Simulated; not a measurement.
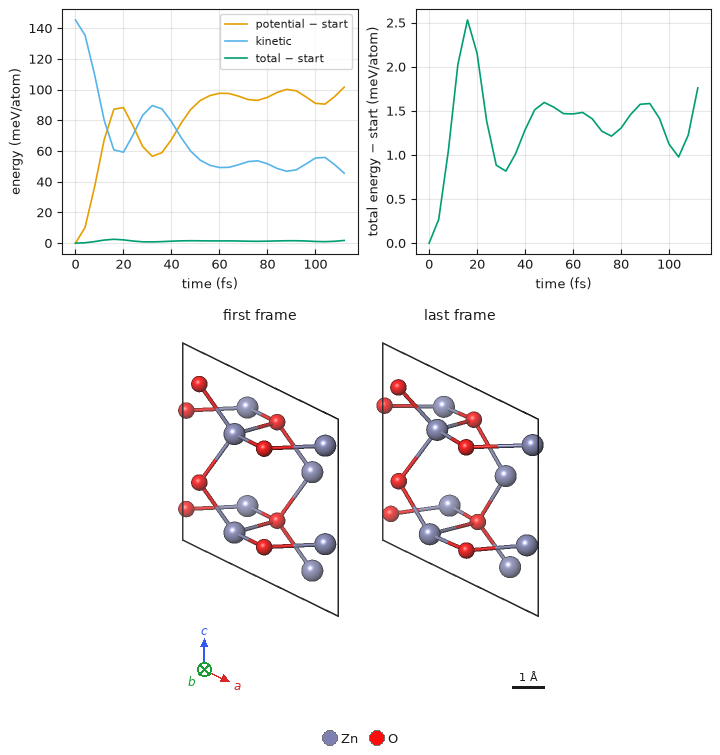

A Born-Oppenheimer molecular dynamics run of a 16-atom cell of ZnO (set up in P6_3mc), 112 fs long. A ball-and-stick model of the reduced simulation cell, seen along the b axis. Bonds to atoms that aren't drawn are left out. Lengths and directions refer to the drawn axes.

The calculation used DFT PBE, scalar-relativistic, plane waves, PAW. Settings: plane-wave cutoff 420 eV; k-point mesh 2 × 2 × 2; Fermi-Dirac smearing 0.103 eV; volume 1.04 times that of the reference crystal; constant energy (NVE); velocities drawn for 1200 K; time step 4 fs.

Input
```yaml
crystal:
  lattice:
    - [1.6460794369, -2.8510932181, 5.2722789056]
    - [1.6460794369, -2.8510932181, -5.2722789056]
    - [3.2921588739, 5.7021864361, 0.0]
  atoms:
    - { symbol: Zn, position: [0.3333333333, 0.3333333333, 0.1666666667] }
    - { symbol: Zn, position: [0.8333333333, 0.8333333333, 0.1666666667] }
    - { symbol: Zn, position: [0.3333333333, 0.3333333333, 0.6666666667] }
    - { symbol: Zn, position: [0.8333333333, 0.8333333333, 0.6666666667] }
    - { symbol: Zn, position: [0.9166666667, 0.4166666667, 0.3333333333] }
    - { symbol: Zn, position: [0.4166666667, 0.9166666667, 0.3333333333] }
    - { symbol: Zn, position: [0.9166666667, 0.4166666667, 0.8333333333] }
    - { symbol: Zn, position: [0.4166666667, 0.9166666667, 0.8333333333] }
    - { symbol: O, position: [0.5243833333, 0.1422833333, 0.1666666667] }
    - { symbol: O, position: [0.0243833333, 0.6422833333, 0.1666666667] }
    - { symbol: O, position: [0.5243833333, 0.1422833333, 0.6666666667] }
    - { symbol: O, position: [0.0243833333, 0.6422833333, 0.6666666667] }
    - { symbol: O, position: [0.1077166667, 0.2256166667, 0.3333333333] }
    - { symbol: O, position: [0.6077166667, 0.7256166667, 0.3333333333] }
    - { symbol: O, position: [0.1077166667, 0.2256166667, 0.8333333333] }
    - { symbol: O, position: [0.6077166667, 0.7256166667, 0.8333333333] }
basis:
  ecutwfc: 420
kpoints:
  mp_grid: { grid: [2, 2, 2], shift: [0.5, 0.5, 0.5] }
hamiltonian:
  xc: pbe
scf:
  occupations: { method: fermi_dirac, width: 0.1034 }
  lower_state_search: "off"
  convergence: { dr2_threshold: 1.0e-07 }
output:
  forces: true
  stress: true
md:
  timestep: 4.0
  n_steps: 28
  ensemble: nve
  temperature: 1200.0
  initial_velocities: maxwell_boltzmann
  seed: 82689
```

Command:
```bash
dft run input.yaml --threads 4 --pin off --max-ram 5120MiB --backend cpu --events-out ev --progress --plain --runs-dir out
```

### Check the integration.

The total energy stays between 0 and 2.5 meV per atom of its start. A straight-line fit has a slope that amounts to +0.26 meV per atom over 112 fs (0.4 % of the mean kinetic energy), and the ripple about it is 1.9 % of the kinetic energy's fluctuation. That is tolerable for a short run, though not tight (an offset or drift over 2 % of the kinetic energy, or a ripple over 7 %). The time step of 4 fs is long for the fastest vibrations here (lightest element oxygen). Over the second half the temperature averages 419 K (spread ±24 K). The first frame carries almost no forces, so kinetic energy first flows into potential energy: the temperature drops from 1200 to 489 K within 20 fs, and without a thermostat its mean stays below the start. The potential energy in the second half lies on average 96.0 meV per atom above the first frame. The mean pressure there is 0.5 GPa.

The run took about 6 core-minutes on a shared host.
